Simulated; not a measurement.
**HfS: phonon calculation**

- system: HfS (P-6m2, 2 atoms in the cell)
- method: DFT LDA, scalar-relativistic, plane waves, PAW, no spin polarisation

The structure derives from a Materials Project entry. It belongs to a series of runs on one base structure; here: zone-centre phonons at 15 GPa. Figures and captions count atoms from 1; the log counts them from 0 in places.

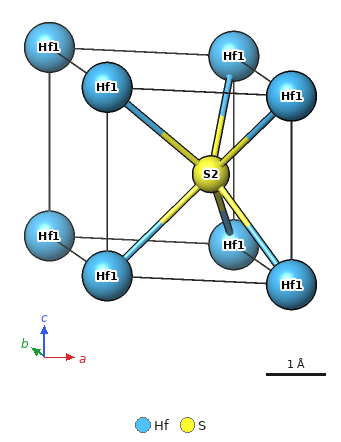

Fig. 1: The structure as given in the input (ball-and-stick view of the cell of the calculation, seen slightly off an axis; atoms are numbered from 1 in the order of the input).

Key numbers

- outcome: converged
- space group (tolerance 0.01 Å): P-6m2 (187)
- electrons treated: 32
- free energy: −16349.7159 eV
- Fermi energy: 20.721 eV
- gap on the k-point mesh: none (metallic)
- hardware: 1 thread of AMD EPYC (Zen 3), 189 GiB of memory available, shared host
- wall time: 3.2 min
- peak memory: 0.87 GiB

Results are sensitive to the k-point mesh. Spin–orbit coupling is left out, which matters for Hf.

The input
```yaml
crystal:
  lattice:
    - [3.2397646061, 0.0, 0.0]
    - [-1.6198823031, 2.8057184511, 0.0]
    - [0.0, 0.0, 3.3230418261]
  atoms:
    - { symbol: Hf, position: [0.0, 0.0, 0.0] }
    - { symbol: S, position: [0.6666666667, 0.3333333333, 0.5] }
basis:
  ecutwfc: 420
kpoints:
  mp_grid: { grid: [12, 12, 12] }
hamiltonian:
  xc: lda
scf:
  occupations: { method: fermi_dirac, width: 0.15 }
output:
  eigenvalues: true
phonons:
  method: dfpt
  eigenvectors: true
```

Run as:
```bash
dft run input.yaml --threads 1 --pin off --max-ram 3072MiB --backend cpu --events-out ev --progress --plain --runs-dir out
```

Log
```
zone centre: on kpoints.mp_grid the ground state, and the responses unless they are solved on pairs of k-points, stand on 301 of the mesh's 1728 k-points, reduced under 4 symmetry operations, with k and −k counted as one. Each operation leaves every solved displacement unchanged or reverses it
Engine: dft, x86_64-unknown-linux-gnu
Pseudopotentials: kind: paw
Pseudopotential: Hf, paw, valence charge 26, recommended cutoff 420 eV (normal), Hf.paw
Pseudopotential: S, paw, valence charge 6, recommended cutoff 420 eV (normal), S.paw
Functional definition: SPW92
  exchange = slater_x
  correlation = pw_c
Crystal: 2 atoms, lattice volume = 30.206 Å³
Basis set: ecut = 420 eV, 623 PW (Γ), exchange–correlation on 48×48×48 points (8 copies of the dense FFT grid, shifted against one another)
Bands: 20, of which v1, the nominal top of the filled ones, is band 16 counted from 1 (15 counted from 0)
Symmetry: 12 space group operations
k-points: 301 of 1728 (irreducible under 4 space group operations, time reversal used)
Non-local potential: Hf, projectors of the file, l = 0: 3, l = 1: 2, l = 2: 2, l = 3: 3
Non-local potential: S, projectors of the file, l = 0: 2, l = 1: 2, l = 2: 2
PAW form: soft (Blöchl's): semilocal exchange-correlation on the pseudo side does not see the compensation charge
PAW frozen core: Hf, regenerated for the run's functional, and the local potential with it (the file was generated under x = pbe(κ = 0.804, μ = 0.2195149727645171), c = pbe(β = 0.06672455060314922))
PAW frozen core: S, regenerated for the run's functional, and the local potential with it (the file was generated under x = pbe(κ = 0.804, μ = 0.2195149727645171), c = pbe(β = 0.06672455060314922))
PAW one-centre angular grid: Hf, 590 points (default); XC on 64 Gauss nodes
PAW one-centre angular grid: S, 110 points (default); XC on 64 Gauss nodes
Initial density: superposition of atomic densities (neutral atoms: chi_scale 0, normalization atom), corrected by the library's trained network
Initial wavefunctions: pseudopotential atomic-orbital guess
Functional: x = slater, c = lda
SCF iter   1: F=—  HF=-16349.721270 eV  |F-HF|=—  |Δ(HF+E_count)|=         —  Δρ=7.24e-3  dr2=1.22e-2  ethr=1.77e-3  ⟨swp⟩=5.0  Hψ=26339  notcnv=0
preconditioner: auto → none  [metal: Δε(μ)=0.103 eV  Ē_g=17.561 eV  σ=0.150 eV  W_gap=0.17  n_scr=8 (ndim 8)  ℏωp=37.0 eV  f_vac=0.000  D(μ)=0.22/eV (n_scr^D=0)  sad-step TF]
SCF iter   2: F=—  HF=-16349.718139 eV  |F-HF|=—  |Δ(HF+E_count)|=   3.13e-3  Δρ=4.40e-3  dr2=5.54e-3  ethr=3.80e-5  ⟨swp⟩=1.5  Hψ=8717  notcnv=0
SCF iter   3: F=—  HF=-16349.716364 eV  |F-HF|=—  |Δ(HF+E_count)|=   1.78e-3  Δρ=1.08e-3  dr2=3.10e-4  ethr=1.73e-5  ⟨swp⟩=2.0  Hψ=10364  notcnv=0
SCF iter   4: F=—  HF=-16349.715936 eV  |F-HF|=—  |Δ(HF+E_count)|=   4.27e-4  Δρ=3.22e-4  dr2=1.71e-5  ethr=9.68e-7  ⟨swp⟩=2.0  Hψ=10868  notcnv=0
SCF iter   5: F=—  HF=-16349.715927 eV  |F-HF|=—  |Δ(HF+E_count)|=   9.87e-6  Δρ=1.20e-4  dr2=7.37e-6  ethr=5.34e-8  ⟨swp⟩=2.0  Hψ=9856  notcnv=0
SCF iter   6: F=—  HF=-16349.715925 eV  |F-HF|=—  |Δ(HF+E_count)|=   1.28e-6  Δρ=2.69e-5  dr2=2.37e-7  ethr=2.30e-8  ⟨swp⟩=2.0  Hψ=10313  notcnv=0
SCF iter   7: F=—  HF=-16349.715925 eV  |F-HF|=—  |Δ(HF+E_count)|=   5.08e-7  Δρ=7.27e-6  dr2=1.06e-8  ethr=7.40e-10  ⟨swp⟩=2.0  Hψ=10348  notcnv=0
SCF iter   8: F=—  HF=-16349.715925 eV  |F-HF|=—  |Δ(HF+E_count)|=   5.42e-9  Δρ=1.22e-6  dr2=2.39e-10  ethr=3.31e-11  ⟨swp⟩=2.1  Hψ=11021  notcnv=0
SCF iter   9: F=—  HF=-16349.715925 eV  |F-HF|=—  |Δ(HF+E_count)|=  2.98e-10  Δρ=1.88e-7  dr2=4.80e-12  ethr=1.00e-12  ⟨swp⟩=4.8  Hψ=34709  notcnv=0
SCF iter  10: F=-16349.715925 eV  HF=-16349.715925 eV  |F-HF|=3.64e-12  |Δ(HF+E_count)|=  7.28e-12  Δρ=1.49e-8  dr2=4.02e-14  ethr=1.00e-12  ⟨swp⟩=5.6  Hψ=27763  notcnv=0
SCF 1 converged in 10 iterations: F = -16349.715925 eV  dr2 = 4.02e-14
  greatest PAW one-centre occupation: 0.998 electrons in one spin orbital (limit 2), on the Hf atom at site 0 (counted from 0), in its partial waves of l = 3
```

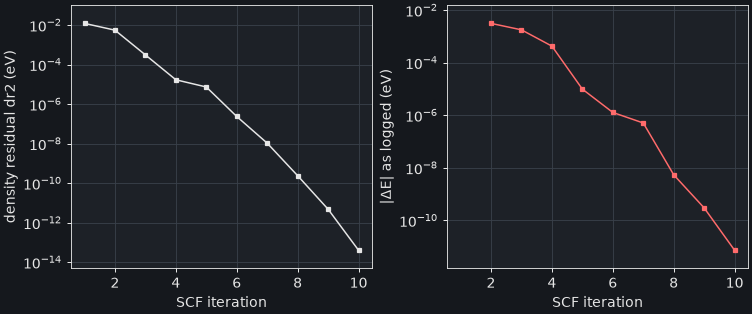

Fig. 2: Convergence of the self-consistent field: density residual dr2 and size of the energy change against the SCF iteration. The residual falls at every step.

```
DFPT response loops at Γ: preconditioner auto → Kerker (q_TF=auto, 2.755 Å⁻¹) (partly filled bands, converged f_vac=0.000); β = 1.00, the filter's whole step (`scf.mixing.beta` (0.50) is not read by the response loops under this deck's `scf.mixing.preconditioner`; to damp them name `kerker` or `kerker_dos`, under which they read `scf.mixing.beta`, and type it under 1.00, their step now; both keys bind the ground state too); Broyden in place of MSR1
SCF converged after 10 iterations
Free energy (F): -16349.715925 eV
Harris-Foulkes:  -16349.715925 eV  (|F-HF|=3.64e-12)
Internal energy: -16349.696442 eV  (E = F + TS)
E sigma→0 (E₀):  -16349.706183 eV
Entropy (-TS):   -0.019483 eV (-9.742 meV/atom)
Fermi energy:    20.721119 eV
--- Per-component energies (eV) ---
  E_band       = 117.032502
  E_kinetic    = 544.052885
  E_local      = -5371.564106  (includes V_loc(G=0)·N_el)
  E_nonlocal   = -1203.077791
  E_hartree    = 2550.797501
  E_xc         = -399.135550
  E_vxc        = -361.379860  (∫ρ·V_xc dr)
  E_paw        = -7255.665104  (= ΣΔE_a)
  E_vpaw       = 1407.406369  (= ΣTr[D̂ρ^β])
  E_aug_tail   = 0.000000  (compensation charges beyond the density's cutoff)
  E_ewald      = -5217.714717
  E_core_change = 2.610440  (= ΣΔE_core)
  E_smearing   = -0.019483  (= −TS)
  E_closure    = 0.000000  (closes the sum)
  Σ components = -16349.715925   (vs F -16349.715925, Δ=0.00e0)
--- Band table (eV; the first three rows and the last of 301) ---
  k-point 0: bands = ["-41.3499", "-10.1979", "-9.8524", "-9.8524", "3.9200", "8.6434", "8.6513", "8.6513", "8.6526", "8.6526", "8.6818", "8.7532", "16.7587", "16.7587", "17.1124", "17.2079", "23.3743", "23.6687", "23.6687", "24.2309"]
  k-point 1: bands = ["-41.3490", "-10.2290", "-9.8500", "-9.8500", "4.0293", "8.6407", "8.6485", "8.6485", "8.6557", "8.6557", "8.6818", "8.7533", "16.0186", "16.8008", "16.8008", "18.2180", "22.8081", "22.8081", "23.5660", "25.0146"]
  k-point 2: bands = ["-41.3465", "-10.3128", "-9.8435", "-9.8435", "4.3409", "8.6338", "8.6436", "8.6436", "8.6617", "8.6617", "8.6815", "8.7533", "14.8118", "16.9150", "16.9150", "19.2640", "21.8740", "21.8740", "24.0493", "25.3724"]
  k-point 300: bands = ["-41.3033", "-10.4575", "-10.2882", "-10.0611", "6.0383", "8.6498", "8.6623", "8.6641", "8.6737", "8.6958", "8.7211", "8.7367", "13.4169", "13.8079", "15.7524", "19.6887", "24.7966", "24.9805", "25.2821", "26.3692"]
--- Phonons (Γ-DFPT): 4 representative perturbations + reference, on 301 of 1728 k-points (Σ response iterations 12) ---
  k mesh reduced under 4 symmetry operations, with k and −k counted as one. Each operation leaves every solved displacement unchanged or reverses it
  ASR residual: 2.210e-4 → 0.000e0 eV/Å²; symmetrization residual: 1.415e-6 eV/Å²
  ASR residual per site (eV/Å²): 2.21e-4 2.80e-5
  Γ frequencies (cm⁻¹): 0.00 0.00 0.00 363.51 363.51 370.93
  non-analytic LO–TO correction: not included (Born effective charges unavailable; polar crystals: no LO–TO splitting at Γ)
```

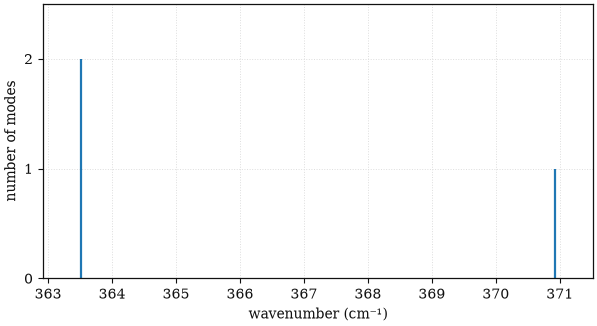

Fig. 3: Optical phonons at the zone centre (no LO–TO term); neighbouring modes closer than 3 cm⁻¹ are counted in one stick. 3 modes from 364 to 371 cm⁻¹, none imaginary.
